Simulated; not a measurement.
```
CELL_PARAMETERS angstrom
3.78228 0.00000 0.00000
0.00000 3.78228 0.00000
0.00000 0.00000 12.19265
ATOMIC_POSITIONS crystal
Co 0.00000 0.00000 0.00483
Co 0.50000 0.50000 0.50483
La 0.00000 0.00000 0.36053
La 0.50000 0.50000 0.86053
O 0.00000 0.50000 0.49428
O 0.50000 0.00000 0.99428
O 0.50000 0.00000 0.49428
O 0.00000 0.50000 0.99428
O 0.50000 0.50000 0.34013
O 0.00000 0.00000 0.84013
O 0.00000 0.00000 0.16571
O 0.50000 0.50000 0.66571
Sr 0.50000 0.50000 0.14027
Sr 0.00000 0.00000 0.64027
```

Space group I4mm; a structure from a database of computed crystals, not necessarily the ambient phase; spin-polarised.

Theory: DFT PBEsol, scalar-relativistic, plane waves, PAW.

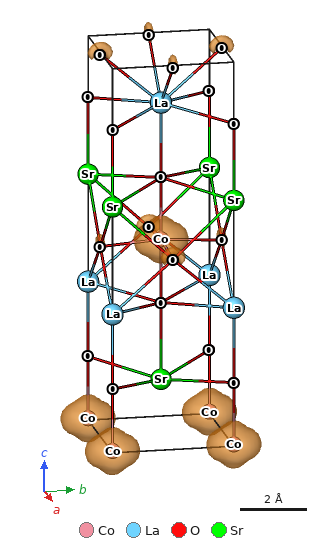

SrLaCoO4. Isosurfaces of the spin density (up minus down) at +0.08 (orange) and −0.08 e/Å³ (purple), seen slightly off an axis. Sticks mark near contacts.

Core electrons are frozen (PAW), and the valence fields are smoothed inside the atomic spheres.

Where is the spin, and how is it ordered?

The spin density sits on Co: +0.8 μB (×2) in one cell of 14 atoms: parallel moments, as they must be, since the calculation's own cell holds one magnetic site. The cell of the calculation (7 atoms) carries 0.9 μB of net spin moment. Only one sign reaches the isovalue.

The PBEsol cell relaxation behind this (7 atoms in its input) took 2 min on 8 threads of Intel Xeon 6975P-C (Granite Rapids), with a peak memory of 1.2 GiB. Launch command: `dft run input.yaml --threads 8 --pin off --max-ram 14336MiB --backend cpu --events-out ev --progress --plain --runs-dir out`. The host was shared, and the program was a development build.
